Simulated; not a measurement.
A series of calculations on Ga₂Os

**1. Relaxation**

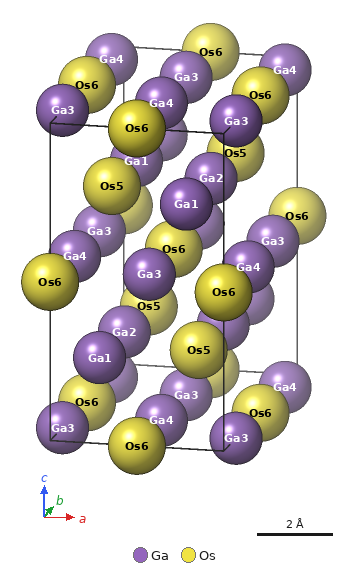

Starting structure of a crystal of Ga2Os (set up in Fddd). The picture is a spheres-only view of the conventional cell (4 times the calculation's cell), seen slightly off an axis. Lengths and directions refer to the drawn axes.

Case: volume × 1.06, shape and atoms relaxed.

Computed with an electronic-structure code, DFT r2SCAN, scalar-relativistic, plane waves, PAW.

Input
```yaml
crystal:
  lattice:
    - [0.0, 4.2281355909, 4.4178672359]
    - [2.4055429988, 0.0, 4.4178672359]
    - [2.4055429988, 4.2281355909, 0.0]
  atoms:
    - { symbol: Ga, position: [0.0821806854, 0.4178193146, 0.0821806854] }
    - { symbol: Ga, position: [0.4178193146, 0.0821806854, 0.4178193146] }
    - { symbol: Ga, position: [0.1678193146, 0.8321806854, 0.1678193146] }
    - { symbol: Ga, position: [0.8321806854, 0.1678193146, 0.8321806854] }
    - { symbol: Os, position: [0.75, 0.75, 0.75] }
    - { symbol: Os, position: [0.5, 0.5, 0.5] }
basis:
  ecutwfc: 500
kpoints:
  mp_grid: { grid: [8, 8, 8] }
hamiltonian:
  xc: r2scan
scf:
  occupations: { method: gaussian, width: 0.02 }
output:
  forces: true
  stress: true
  eigenvalues: true
relax:
  adjacent_minimum: "off"
  f_tol: 0.01
  max_steps: 30
  cell: { stress_tol: 0.1, fix: [volume] }
```

Command:
```bash
dft run input.yaml --threads 1 --pin off --max-ram 2560MiB --backend cpu --events-out ev --progress --plain --runs-dir out
```

Where does the relaxation end?

Answer. The largest moves relative to the cell, 0.004 Å, are those of Ga1, Ga2, Ga3 and Ga4. Ga2 goes along +b. Os stays in place. The drawn cell changes at constant volume: a 4.811 → 4.813 Å (0.0 %), b 8.456 → 8.498 Å (+0.5 %), c 8.836 → 8.789 Å (−0.5 %). Among the contacts that change: Ga1–Ga2 2.838 → 2.861 Å, Ga1–Os6 2.609 → 2.600 Å, Ga1–Os5 2.809 → 2.818 Å, Ga1–Os5 (another image) 2.793 → 2.800 Å. The space group stays Fddd (No. 70). The energy falls by 0.5 meV per atom in 3 accepted moves (4 points after the start). The largest force component goes from 0.035 to 0.0014 eV/Å. The pressure goes from −10.23 to −9.88 GPa. At 1 point the geometry stayed and the basis and grid were re-selected for the new cell (energy shift of less than 0.05 meV per atom at most each time).

**2. Relaxation**

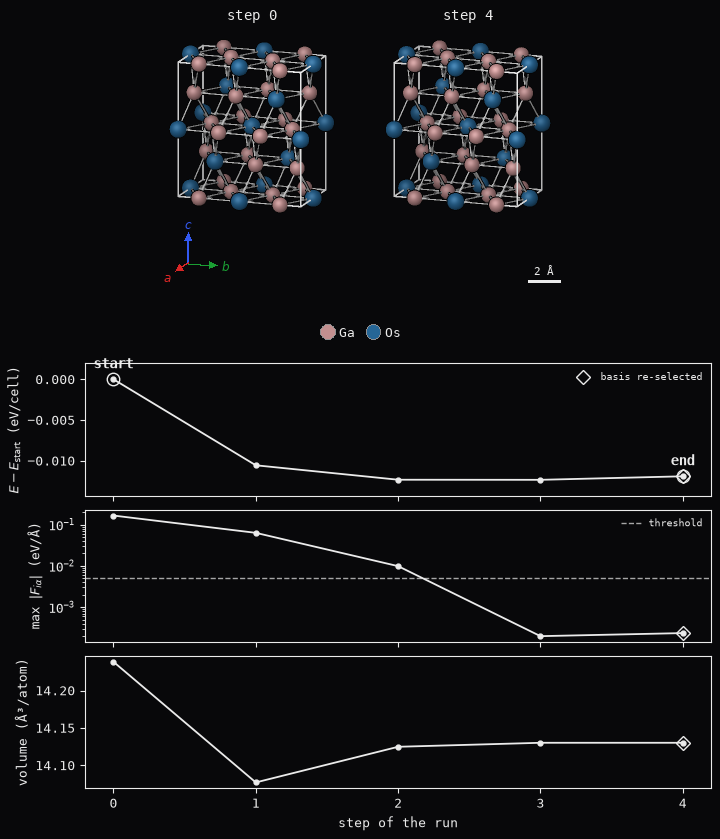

First and last geometry of a relaxation of crystalline Ga2Os (set up in Fddd), with the history of the run. The picture is a ball-and-stick view of the conventional cell (4 times the calculation's cell), seen slightly off an axis. Lengths and directions refer to the drawn axes.

Theory: DFT r2SCAN, scalar-relativistic, plane waves, PAW. Set-up: plane-wave cutoff 500 eV; k-point mesh 8 × 8 × 8; occupations gaussian; smearing width 0.02 eV; no spin polarisation; cell and atoms relaxed; force threshold 0.005 eV/Å; at most 80 steps.

Did the run converge, and what did it change?

It converged. The energy falls by 11.9 meV per cell of the calculation in 3 accepted moves (4 points after the start). Largest force component: 0.17 eV/Å at the start, 0.00023 eV/Å at the end. The pressure goes from −1.49 to 0.00 GPa. At 1 point the geometry stayed and the basis and grid were re-selected for the new cell (energy shift of 0.4 meV per cell of the calculation at most each time). The largest moves relative to the cell, 0.022 Å, are those of Ga atoms. Os stays in place. Cell: a 4.740 → 4.718 Å (−0.5 %), b 8.242 → 8.257 Å (+0.2 %), c 8.747 → 8.705 Å (−0.5 %). Volume −0.8 %. Near-neighbour distances that change, for instance: Ga–Ga 2.802 → 2.764 Å, Ga–Os 2.720 → 2.747 Å, Ga–Ga 2.595 → 2.572 Å, Ga–Os 2.753 → 2.734 Å. The space group stays Fddd (No. 70).

```tsv
step	E − E(0), meV/atom	largest force component, eV/Å	pressure, GPa	volume, Å³/atom	note
0	0.00	0.1663	-1.49	14.238	
1	-1.76	0.0633	0.77	14.077	
2	-2.05	0.0099	0.09	14.125	
3	-2.06	0.0002	0.00	14.130	
4	-1.98	0.0002	0.00	14.130	same geometry, new basis
```

**3. A change**

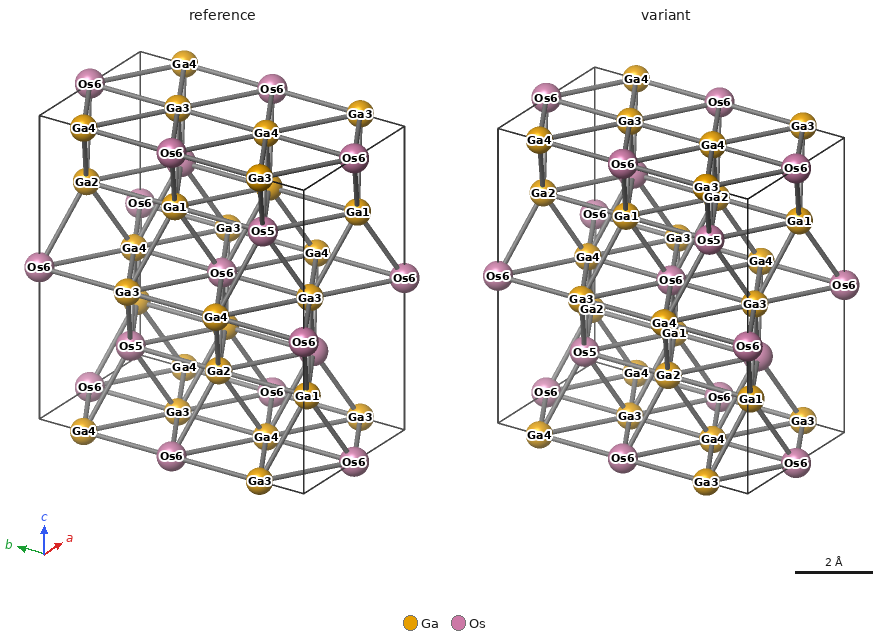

Left: a crystal of Ga2Os (set up in Fddd). Right: the same structure after one change, at the same scale. The picture is a ball-and-stick view of the conventional cell (4 times the calculation's cell), seen from a free direction. Lengths and directions refer to the drawn axes.

The calculation used DFT r2SCAN, scalar-relativistic, plane waves, PAW. Settings: plane-wave cutoff 500 eV; k-point mesh 8 × 8 × 8; occupations gaussian; smearing width 0.02 eV; no spin polarisation.

Which change leads from the left to the right?

Answer. The volume is changed by −12.0 %. The cell's shape and the atoms are relaxed at that volume.

What does the change do?

Answer. Cell: a 4.718 → 4.526 Å (−4.1 %), b 8.257 → 7.801 Å (−5.5 %), c 8.705 → 8.452 Å (−2.9 %). Volume −12.0 %. The largest moves relative to the cell, 0.012 Å, are those of Ga1, Ga2, Ga3 and Ga4. Ga1 goes along +b. Os stays in place. Some distances before and after: Ga–Ga 2.764 → 2.587 Å, Ga–Os 2.747 → 2.607 Å, Ga–Os 2.734 → 2.607 Å, Ga–Ga 2.725 → 2.617 Å. The space group stays Fddd (No. 70). Energy change: +161 meV per atom. The pressure goes from 0.0 to 34.5 GPa.

Wall-clock times with 6 atoms in the input: r2SCAN fixed-volume relaxation (2 runs), 53 to 72 s each on one thread of AMD EPYC 9R45 (Zen 5); r2SCAN single point, 4 min on one thread of Intel Xeon Platinum 8375C (Ice Lake); r2SCAN cell relaxation, 4.1 min on one thread of Intel Xeon Platinum 8375C (Ice Lake). Each time covers all that its run computed. The hosts were shared, and the program was a development build.
